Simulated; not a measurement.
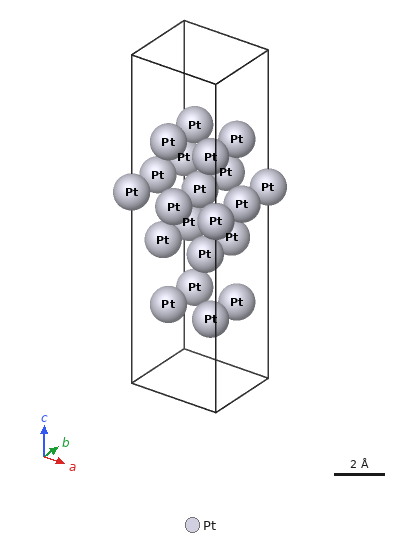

*The structure as given in the input (spheres-only view of the cell of the calculation, with the vacuum cut short, seen slightly off an axis). An atom can appear more than once, as a periodic image.*

# Run report: Pt, geometry relaxation (part 1 of 3)

- system: Pt (slab, 16 atoms in the cell)
- method: DFT PBE, scalar-relativistic, plane waves, PAW, no spin polarisation

The structure derives from an entry of the Crystallography Open Database. The input holds or restrains some coordinates. It belongs to a series of runs on one base structure; here: clean slab, lower half held.

Log:
```
Engine: dft, aarch64-unknown-linux-gnu
Pseudopotentials: kind: paw
Pseudopotential: Pt, paw, valence charge 18, recommended cutoff 420 eV (normal), Pt.paw
Functional definition: PBE
  parameter kappa = 0.804
  parameter beta = 0.06672455060314922
  exchange = pbe_x(kappa = kappa, mu = beta*pi^2/3)
  correlation = pbe_c(beta = beta)
Crystal: 16 atoms, lattice volume = 651.831 Å³
Basis set: ecut = 420 eV, 12739 PW (Γ), exchange–correlation on 80×80×320 points (8 copies of the dense FFT grid, shifted against one another)
Bands: 173, of which v1, the nominal top of the filled ones, is band 144 counted from 1 (143 counted from 0)
Symmetry: 24 space group operations
k-points: 7 of 36 (time reversal used)
Non-local potential: Pt, projectors of the file, l = 0: 3, l = 1: 2, l = 2: 2, l = 3: 1
PAW form: soft (Blöchl's): semilocal exchange-correlation on the pseudo side does not see the compensation charge
PAW one-centre angular grid: Pt, 590 points (default); XC on 64 Gauss nodes
Initial density: superposition of atomic densities (neutral atoms: chi_scale 0, normalization atom), corrected by the library's trained network
Initial wavefunctions: pseudopotential atomic-orbital guess
Functional: x = pbe(κ = 0.804, μ = 0.2195149727645171), c = pbe(β = 0.06672455060314922)
SCF iter   1: F=—  HF=-200363.411521 eV  |F-HF|=—  |Δ(HF+E_count)|=         —  Δρ=7.04e-3  dr2=1.69e0  ethr=1.77e-3  p=-0.000 e·Å  D=-4.13e-14 V/Å  ΔV_dip=0.00 eV  dr2_dipole=1.09e-6  V_vac-E_F(+/−)=5.26/5.26 eV  ⟨swp⟩=7.3  Hψ=4970  notcnv=0  defer=42
efield: sawtooth ramp at fractional position 0.9800 (placed from the atoms, in the widest stretch of the axis that holds none; the zero of the levels goes with the place), width 0.0400; the density the first Hamiltonian is built on has a dipole p = -0.000 e·Å; the dipole correction subtracts the counter field D = -4.13e-14 V/Å, which shifts the + side's vacuum level by +0.00 eV against the − side's; the planar-averaged density in the ramp window peaks in size at 1.1e-5 e/Å³
preconditioner: auto → LDOS  [metal: Δε(μ)=0.014 eV  Ē_g=7.051 eV  σ=0.100 eV  W_gap=0.08  n_scr=150 (ndim 8)  ℏωp=18.4 eV  f_vac=0.564  D(μ)=23.97/eV (n_scr^D=174)  β→1.0]
SCF iter   2: F=—  HF=-200363.402940 eV  |F-HF|=—  |Δ(HF+E_count)|=   8.58e-3  Δρ=4.24e-3  dr2=2.15e-1  ethr=5.86e-4  p=0.000 e·Å  D=8.65e-6 V/Å  ΔV_dip=-0.00 eV  dr2_dipole=6.82e-7  V_vac-E_F(+/−)=5.92/5.92 eV  ⟨swp⟩=2.0  Hψ=1516  notcnv=0  defer=116
SCF iter   3: F=—  HF=-200363.372532 eV  |F-HF|=—  |Δ(HF+E_count)|=   3.04e-2  Δρ=1.58e-3  dr2=1.41e-1  ethr=7.46e-5  p=-0.000 e·Å  D=-9.54e-7 V/Å  ΔV_dip=0.00 eV  dr2_dipole=1.39e-6  V_vac-E_F(+/−)=5.66/5.66 eV  ⟨swp⟩=2.6  Hψ=1769  notcnv=0  defer=116
SCF iter   4: F=—  HF=-200363.366289 eV  |F-HF|=—  |Δ(HF+E_count)|=   6.24e-3  Δρ=7.34e-4  dr2=2.43e-2  ethr=4.91e-5  p=-0.000 e·Å  D=-8.29e-6 V/Å  ΔV_dip=0.00 eV  dr2_dipole=1.16e-10  V_vac-E_F(+/−)=5.71/5.71 eV  ⟨swp⟩=2.0  Hψ=1532  notcnv=0  defer=105
SCF iter   5: F=—  HF=-200363.365031 eV  |F-HF|=—  |Δ(HF+E_count)|=   1.26e-3  Δρ=3.75e-4  dr2=1.37e-3  ethr=8.44e-6  p=0.000 e·Å  D=1.75e-5 V/Å  ΔV_dip=-0.00 eV  dr2_dipole=1.62e-8  V_vac-E_F(+/−)=5.73/5.73 eV  ⟨swp⟩=2.0  Hψ=1605  notcnv=0  defer=105
SCF iter   6: F=—  HF=-200363.365291 eV  |F-HF|=—  |Δ(HF+E_count)|=   2.59e-4  Δρ=9.53e-5  dr2=1.49e-4  ethr=4.76e-7  p=-0.000 e·Å  D=-7.79e-6 V/Å  ΔV_dip=0.00 eV  dr2_dipole=2.27e-9  V_vac-E_F(+/−)=5.72/5.72 eV  ⟨swp⟩=2.7  Hψ=1799  notcnv=0  defer=92
SCF iter   7: F=-200363.365323 eV  HF=-200363.365319 eV  |F-HF|=3.90e-6  |Δ(HF+E_count)|=   2.82e-5  Δρ=1.95e-5  dr2=1.09e-6  ethr=7.81e-9  p=0.000 e·Å  D=3.98e-6 V/Å  ΔV_dip=-0.00 eV  dr2_dipole=1.30e-8  V_vac-E_F(+/−)=5.72/5.72 eV  ⟨swp⟩=21.6  Hψ=12901  notcnv=0
SCF 1 converged in 7 iterations: F = -200363.365323 eV  dr2 = 1.09e-6
  greatest PAW one-centre occupation: 1.000 electrons in one spin orbital (limit 2), on the Pt atom at site 7 (counted from 0), in its partial waves of l = 0
relax step   1: F+E_penalty+E_count = -200363.36532276 eV  Δ(F+E_penalty+E_count) = +0.000e0 eV  max|allowed force component| = 2.104e-1 eV/Å  Δτ_max = 0.0000 Å  (7 SCF iters, dr2 threshold 2.25e-5 eV, accepted)
Initial density: handed on by an earlier stage of this run
Initial wavefunctions: those handed on with the density
iter 1 solved again at ethr=1.76e-5 eV; its pass at ethr=3.10e-3 eV (dr2=5.06e-2 eV) is discarded
SCF iter   1: F=—  HF=-200363.367520 eV  |F-HF|=—  |Δ(HF+E_count)|=         —  Δρ=3.94e-3  dr2=5.20e-2  ethr=1.76e-5  p=0.000 e·Å  D=4.11e-6 V/Å  ΔV_dip=-0.00 eV  dr2_dipole=2.88e-3  V_vac-E_F(+/−)=5.70/5.70 eV  ⟨swp⟩=2.0  Hψ=4145  notcnv=0  defer=123
efield: sawtooth ramp at fractional position 0.9800 (handed on by an earlier solve), width 0.0400; the density the first Hamiltonian is built on has a dipole p = 0.000 e·Å; the dipole correction subtracts the counter field D = 4.11e-6 V/Å, which shifts the + side's vacuum level by -0.00 eV against the − side's; the planar-averaged density in the ramp window peaks in size at 2.7e-6 e/Å³
preconditioner: auto → LDOS  [metal: Δε(μ)=0.056 eV  Ē_g=7.139 eV  σ=0.100 eV  W_gap=0.29  n_scr=150 (ndim 8)  ℏωp=18.4 eV  f_vac=0.565  D(μ)=26.28/eV (n_scr^D=230)  β→1.0]
SCF iter   2: F=—  HF=-200363.366649 eV  |F-HF|=—  |Δ(HF+E_count)|=   8.71e-4  Δρ=1.68e-3  dr2=3.86e-2  ethr=1.76e-5  p=-0.013 e·Å  D=-3.63e-3 V/Å  ΔV_dip=0.09 eV  dr2_dipole=9.21e-3  V_vac-E_F(+/−)=5.79/5.70 eV  ⟨swp⟩=2.0  Hψ=1926  notcnv=0  defer=123
SCF iter   3: F=—  HF=-200363.358746 eV  |F-HF|=—  |Δ(HF+E_count)|=   7.90e-3  Δρ=4.41e-4  dr2=6.15e-3  ethr=1.34e-5  p=0.003 e·Å  D=6.95e-4 V/Å  ΔV_dip=-0.02 eV  dr2_dipole=6.11e-4  V_vac-E_F(+/−)=5.69/5.70 eV  ⟨swp⟩=2.1  Hψ=1794  notcnv=0  defer=123
SCF iter   4: F=—  HF=-200363.358301 eV  |F-HF|=—  |Δ(HF+E_count)|=   4.44e-4  Δρ=1.82e-4  dr2=8.00e-4  ethr=2.14e-6  p=-0.001 e·Å  D=-1.81e-4 V/Å  ΔV_dip=0.00 eV  dr2_dipole=6.61e-5  V_vac-E_F(+/−)=5.71/5.70 eV  ⟨swp⟩=2.1  Hψ=1554  notcnv=0  defer=123
SCF iter   5: F=—  HF=-200363.358617 eV  |F-HF|=—  |Δ(HF+E_count)|=   3.16e-4  Δρ=8.64e-5  dr2=4.23e-4  ethr=2.78e-7  p=-0.001 e·Å  D=-1.74e-4 V/Å  ΔV_dip=0.00 eV  dr2_dipole=1.70e-5  V_vac-E_F(+/−)=5.71/5.70 eV  ⟨swp⟩=2.1  Hψ=1717  notcnv=0  defer=124
SCF iter   6: F=—  HF=-200363.358597 eV  |F-HF|=—  |Δ(HF+E_count)|=   2.09e-5  Δρ=3.78e-5  dr2=5.77e-5  ethr=1.47e-7  p=-0.001 e·Å  D=-3.49e-4 V/Å  ΔV_dip=0.01 eV  dr2_dipole=1.39e-6  V_vac-E_F(+/−)=5.71/5.70 eV  ⟨swp⟩=2.1  Hψ=1442  notcnv=0  defer=124
SCF iter   7: F=-200363.358598 eV  HF=-200363.358597 eV  |F-HF|=2.67e-7  |Δ(HF+E_count)|=   8.70e-7  Δρ=1.71e-5  dr2=1.07e-6  ethr=9.61e-10  p=-0.001 e·Å  D=-3.72e-4 V/Å  ΔV_dip=0.01 eV  dr2_dipole=5.34e-8  V_vac-E_F(+/−)=5.71/5.70 eV  ⟨swp⟩=20.6  Hψ=11954  notcnv=0
SCF 2 converged in 7 iterations: F = -200363.358598 eV  dr2 = 1.07e-6
relax step   2: F+E_penalty+E_count = -200363.35859765 eV  Δ(F+E_penalty+E_count) = +6.725e-3 eV  max|allowed force component| = 3.015e-1 eV/Å  Δτ_max = 0.0584 Å  (7 SCF iters, dr2 threshold 2.77e-6 eV, rejected (line search))
SCF iter   1: F=—  HF=-200363.376722 eV  |F-HF|=—  |Δ(HF+E_count)|=         —  Δρ=1.97e-3  dr2=2.07e-2  ethr=4.39e-5  p=-0.001 e·Å  D=-3.72e-4 V/Å  ΔV_dip=0.01 eV  dr2_dipole=4.82e-3  V_vac-E_F(+/−)=5.72/5.71 eV  ⟨swp⟩=2.7  Hψ=2197  notcnv=0  defer=128
efield: sawtooth ramp at fractional position 0.9800 (handed on by an earlier solve), width 0.0400; the density the first Hamiltonian is built on has a dipole p = -0.001 e·Å; the dipole correction subtracts the counter field D = -3.72e-4 V/Å, which shifts the + side's vacuum level by +0.01 eV against the − side's; the planar-averaged density in the ramp window peaks in size at 2.2e-6 e/Å³
preconditioner: auto → LDOS  [metal: Δε(μ)=0.012 eV  Ē_g=7.137 eV  σ=0.100 eV  W_gap=0.07  n_scr=150 (ndim 8)  ℏωp=18.4 eV  f_vac=0.565  D(μ)=26.15/eV (n_scr^D=218)  β→1.0]
SCF iter   2: F=—  HF=-200363.376032 eV  |F-HF|=—  |Δ(HF+E_count)|=   6.89e-4  Δρ=8.15e-4  dr2=8.60e-3  ethr=7.18e-6  p=0.005 e·Å  D=1.49e-3 V/Å  ΔV_dip=-0.04 eV  dr2_dipole=1.91e-3  V_vac-E_F(+/−)=5.68/5.72 eV  ⟨swp⟩=2.0  Hψ=2104  notcnv=0  defer=128
SCF iter   3: F=—  HF=-200363.374423 eV  |F-HF|=—  |Δ(HF+E_count)|=   1.61e-3  Δρ=2.79e-4  dr2=2.87e-3  ethr=2.99e-6  p=-0.003 e·Å  D=-8.40e-4 V/Å  ΔV_dip=0.02 eV  dr2_dipole=5.65e-4  V_vac-E_F(+/−)=5.73/5.71 eV  ⟨swp⟩=2.0  Hψ=1801  notcnv=0  defer=128
SCF iter   4: F=—  HF=-200363.374178 eV  |F-HF|=—  |Δ(HF+E_count)|=   2.44e-4  Δρ=1.11e-4  dr2=4.38e-4  ethr=9.97e-7  p=-0.001 e·Å  D=-3.09e-4 V/Å  ΔV_dip=0.01 eV  dr2_dipole=8.75e-5  V_vac-E_F(+/−)=5.72/5.71 eV  ⟨swp⟩=2.0  Hψ=1608  notcnv=0  defer=128
SCF iter   5: F=—  HF=-200363.374169 eV  |F-HF|=—  |Δ(HF+E_count)|=   9.27e-6  Δρ=4.63e-5  dr2=1.22e-4  ethr=1.52e-7  p=-0.001 e·Å  D=-2.13e-4 V/Å  ΔV_dip=0.01 eV  dr2_dipole=1.17e-5  V_vac-E_F(+/−)=5.72/5.71 eV  ⟨swp⟩=1.7  Hψ=1194  notcnv=0  defer=128
SCF iter   6: F=—  HF=-200363.374198 eV  |F-HF|=—  |Δ(HF+E_count)|=   2.90e-5  Δρ=2.08e-5  dr2=1.21e-5  ethr=4.25e-8  p=-0.000 e·Å  D=-1.18e-4 V/Å  ΔV_dip=0.00 eV  dr2_dipole=3.87e-9  V_vac-E_F(+/−)=5.71/5.71 eV  ⟨swp⟩=2.0  Hψ=1348  notcnv=0  defer=128
SCF iter   7: F=—  HF=-200363.374529 eV  |F-HF|=—  |Δ(HF+E_count)|=   3.31e-4  Δρ=8.25e-6  dr2=6.01e-7  ethr=4.19e-9  p=-0.000 e·Å  D=-1.32e-4 V/Å  ΔV_dip=0.00 eV  dr2_dipole=9.95e-10  V_vac-E_F(+/−)=5.72/5.71 eV  ⟨swp⟩=2.1  Hψ=1611  notcnv=0  defer=128
SCF iter   8: F=—  HF=-200363.374529 eV  |F-HF|=—  |Δ(HF+E_count)|=   7.74e-8  Δρ=2.84e-6  dr2=2.41e-7  ethr=2.09e-10  p=-0.000 e·Å  D=-1.25e-4 V/Å  ΔV_dip=0.00 eV  dr2_dipole=6.01e-8  V_vac-E_F(+/−)=5.71/5.71 eV  ⟨swp⟩=2.6  Hψ=1863  notcnv=0  defer=128
SCF iter   9: F=—  HF=-200363.374529 eV  |F-HF|=—  |Δ(HF+E_count)|=   6.54e-8  Δρ=1.31e-6  dr2=1.04e-7  ethr=3.47e-11  p=-0.000 e·Å  D=-1.22e-4 V/Å  ΔV_dip=0.00 eV  dr2_dipole=3.23e-8  V_vac-E_F(+/−)=5.71/5.71 eV  ⟨swp⟩=18.6  Hψ=9823  notcnv=0
SCF iter  10: F=-200363.374529 eV  HF=-200363.374529 eV  |F-HF|=7.51e-9  |Δ(HF+E_count)|=   1.46e-8  Δρ=8.67e-7  dr2=1.95e-8  ethr=3.47e-11  p=-0.000 e·Å  D=-1.24e-4 V/Å  ΔV_dip=0.00 eV  dr2_dipole=3.66e-9  V_vac-E_F(+/−)=5.71/5.71 eV  ⟨swp⟩=11.6  Hψ=8268  notcnv=0
SCF 3 converged in 10 iterations: F = -200363.374529 eV  dr2 = 1.95e-8
relax step   3: F+E_penalty+E_count = -200363.37452924 eV  Δ(F+E_penalty+E_count) = -9.206e-3 eV  max|allowed force component| = 1.121e-2 eV/Å  Δτ_max = 0.0283 Å  (10 SCF iters, accepted)
```

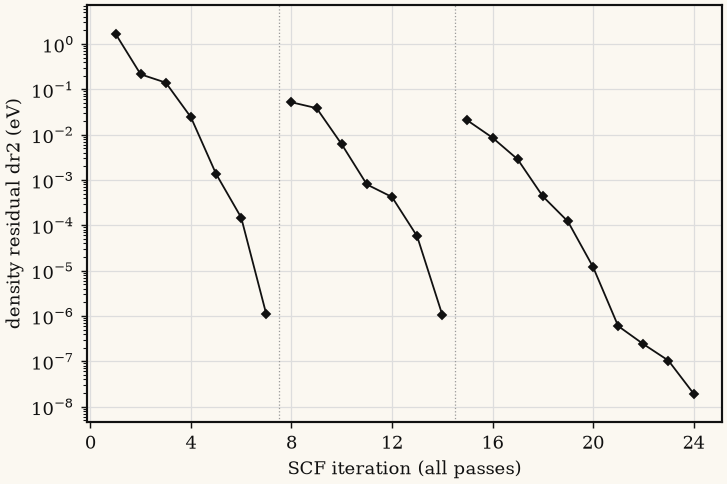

*Convergence of the self-consistent field: density residual dr2 against the SCF iteration. The dotted lines part the SCF passes of the relaxation: geometry steps, rejected trials and re-solves on a re-selected basis.*

The passes take 7, 7 and 10 iterations.

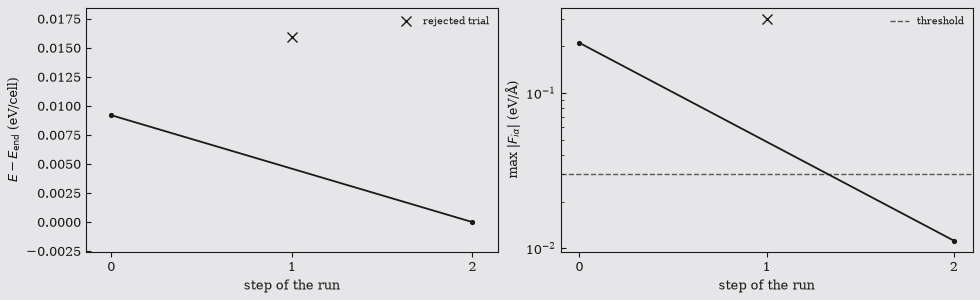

*Progress of the restrained relaxation, step by step (the first geometry is step 0 here and step 1 in the log).*

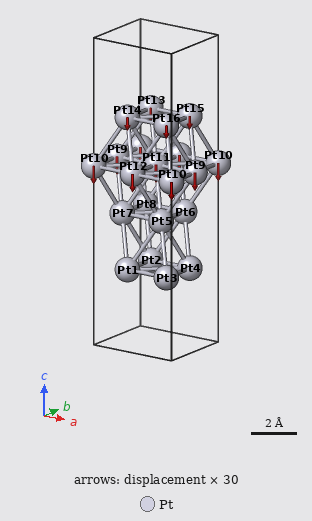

*The starting structure with the displacements as red arrows, magnified 30 times (ball-and-stick view of the cell of the calculation, with the vacuum cut short, seen slightly off an axis).*

The largest moves, 0.028 Å, are those of Pt9, Pt10, Pt11 and Pt12. The cell doesn't change. Among the contacts that change: Pt5–Pt11 2.807 → 2.784 Å. Over 2 geometry steps the energy falls by 9.2 meV per cell of the calculation. The largest force component left free by the constraints goes from 0.21 to 0.011 eV/Å. The line search rejected the trial step at point 1 (counted from 0) and went back. (Atoms are counted from 1 in the order of the input.)

```
WARN: The output density's exchange-correlation potential varies sharply where the density is thin. Do not read a vacuum level from v_tot or v_xc, or from such a field of the output density. On a cell that repeats whose density bears no net charge and no dipole along the vacuum's axis use v_es (v_loc + v_h of the components); under efield.dipole_correction with no amplitude use v_es + v_field, which holds any external_charges[].barrier, or the levels of the report's work_function block, which leave it out; under a non-zero efield.amplitude the vacuum is tilted and has no level; on a cell that repeats and bears such a dipole with no correction it is tilted too, and efield.dipole_correction with no amplitude gives each side of its ramp a level where efield: is served; in a cell that repeats whose density bears a net charge (total_charge, or a fill off its count) it is curved and has none; of a slab under crystal.periodic whose density bears no net charge use v_es, which has a level on each side, short of where the two are joined; of another it falls or rises all the way out and has none; of a slab beside external_charges read slab_vacuum_level instead, which it has where they leave it neutral. The grid or the basis barely resolves most such structure, and the values can differ between equally converged runs; as a rule a tighter scf.convergence.dr2_threshold does not remove it. Where the density itself ripples (under the LDA too) a higher basis.ecutwfc lessens it. The files hold the spikes' plane waves up to the density's cutoff. Files: v_tot_of_output_density and the like, and their columns of v_z.tsv (output.write_potential); v_xc_of_output_density and the like, and their columns of v_comp_z.tsv (output.write_potential_components). Measured: with its Gaussian average of σ = 0.25 Å subtracted twice, the exchange-correlation potential is over 0.1 eV at 12 of the grid points where the equally averaged density (valence and model cores) is under 1e-3 e/Å³, and 0.110 eV at the most among them, at an averaged density of 4.3e-9 e/Å³. See output.write_potential in the manual, Limitations
SCF converged after 10 iterations
Free energy (F): -200363.374529 eV
Harris-Foulkes:  -200363.374529 eV  (|F-HF|=7.51e-9)
Internal energy: -200363.244039 eV  (E = F + TS)
E sigma→0 (E₀):  -200363.309284 eV
Entropy (-TS):   -0.130491 eV (-8.156 meV/atom)
Fermi energy:    4.997509 eV
Dipole field:    D = -0.000169 V/Å  (p = -0.000610 e·Å, saw-weighted, corrected)
Work function:   Φ+ = 5.7154 eV   Φ− = 5.7114 eV
Levels:          The Fermi level and band energies are counted from a zero that moves with the ramp; work functions are not
--- Per-component energies (eV) ---
  E_band       = -7220.831451
  E_kinetic    = 10175.937471
  E_local      = -452513.475167  (includes V_loc(G=0)·N_el)
  E_nonlocal   = 3200.974526
  E_hartree    = 220677.940575
  E_xc         = -4173.798604
  E_vxc        = -4824.955427  (∫ρ·V_xc dr)
  E_paw        = -151263.383616  (= ΣΔE_a)
  E_vpaw       = -4615.165752  (= ΣTr[D̂ρ^β])
  E_aug_tail   = 0.003259  (compensation charges beyond the density's cutoff)
  E_efield     = 0.000000  (sawtooth field / dipole correction)
  E_vefield    = -0.000599  (∫n·V_field dr)
  E_ewald      = 173532.557517
  E_smearing   = -0.130491  (= −TS)
  E_closure    = -0.000000  (closes the sum)
  Σ components = -200363.374529   (vs F -200363.374529, Δ=0.00e0)
--- Forces (eV/Å), atoms counted from 1 ---
  atom   1  Pt    -0.00000000    -0.00000000    -0.04748902
  atom   2  Pt    -0.00000000    -0.00000000    -0.04748902
  atom   3  Pt    -0.00000000    -0.00000000    -0.04748902
  atom   4  Pt    -0.00000000    -0.00000000    -0.04748902
  atom   5  Pt     0.00000000     0.00000000     0.03431472
  atom   6  Pt     0.00000000     0.00000000     0.03431472
  atom   7  Pt     0.00000000     0.00000000     0.03431472
  atom   8  Pt     0.00000000     0.00000000     0.03431472
  atom   9  Pt    -0.00000000     0.00000000     0.01121449
  atom  10  Pt    -0.00000000     0.00000000     0.01121449
  atom  11  Pt    -0.00000000     0.00000000     0.01121449
  atom  12  Pt    -0.00000000     0.00000000     0.01121449
  atom  13  Pt    -0.00000000    -0.00000000     0.00198651
  atom  14  Pt    -0.00000000    -0.00000000     0.00198651
  atom  15  Pt     0.00000000     0.00000000     0.00198651
  atom  16  Pt     0.00000000     0.00000000     0.00198651
  max |Σ_I F_I| component: 1.07e-4 eV/Å
--- Band table (eV; the first three rows and the last of 7) ---
```

A run of the PBE relaxation behind this (16 atoms in its input) took 87 s of wall time on 4 threads of Arm Neoverse V1, with a peak memory of 2.4 GiB. Command: `dft run input.yaml --threads 4 --pin off --max-ram 10240MiB --backend cpu --events-out ev --progress --plain --runs-dir out`. The host was shared, and the program was a development build.
